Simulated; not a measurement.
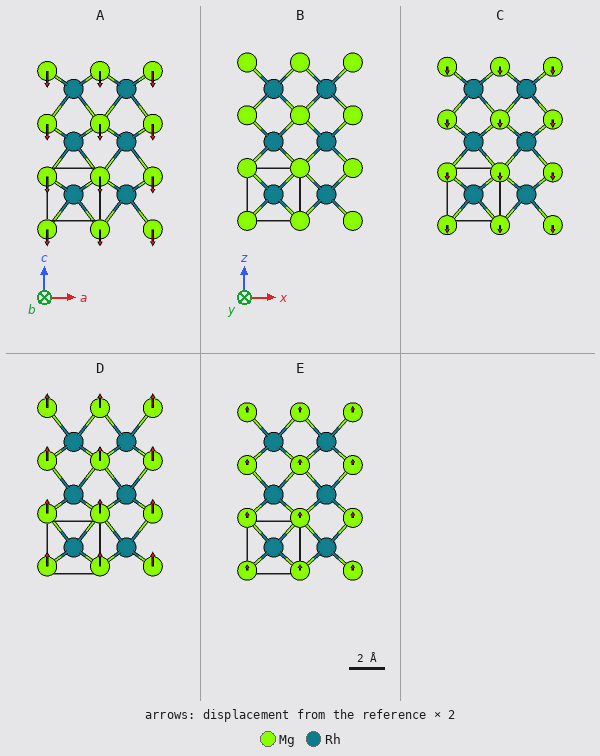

Crystalline MgRh (Pm-3m): the whole Mg sublattice is shifted rigidly, along Cartesian [0 0 1], all else fixed. Style: ball-and-stick. Shown: the cell of the calculation, repeated 2 × 3 × 3 with one cell outlined, along the b axis. Red arrows: displacements from the reference.

All numbers below come from DFT PBEsol, scalar-relativistic, plane waves, PAW. (plane-wave cutoff 420 eV; k-point mesh 16 × 16 × 16; occupations gaussian; smearing width 0.15 eV; no spin polarisation). Energies (free energies at the smearing named) are counted from the cell as listed in its source, which wasn't relaxed.

Q: Order these geometries by energy, lowest first.

A: Lowest first: B (the displacement 0.00 Å, 0 meV/cell), E (the displacement 0.1875 Å, 98 meV/cell), C (the displacement −0.25 Å, 174 meV/cell), D (the displacement 0.4375 Å, 523 meV/cell), A (the displacement −0.50 Å, 677 meV/cell). Over the whole scan: the lowest computed point lies at the displacement 0.00 Å (0 meV/cell). The curvature at zero is about 5.6 eV/Å² per cell. The well is symmetric. At the highest point the shortest interatomic distance is 2.43 Å, against 2.68 Å in the reference. The distortion takes the space group from Pm-3m to P4mm.

Time and hardware: 9 of the runs behind this (PBEsol single point; inputs of 2 atoms) needed 5.6 to 17 s of wall time each (median 17 s), on one thread of Arm Neoverse V1. Launch command: `dft run input.yaml --threads 1 --pin off --max-ram 2560MiB --backend cpu --events-out ev --progress --plain --runs-dir out`. The hosts were shared, so the times are rough. The program was a development build.
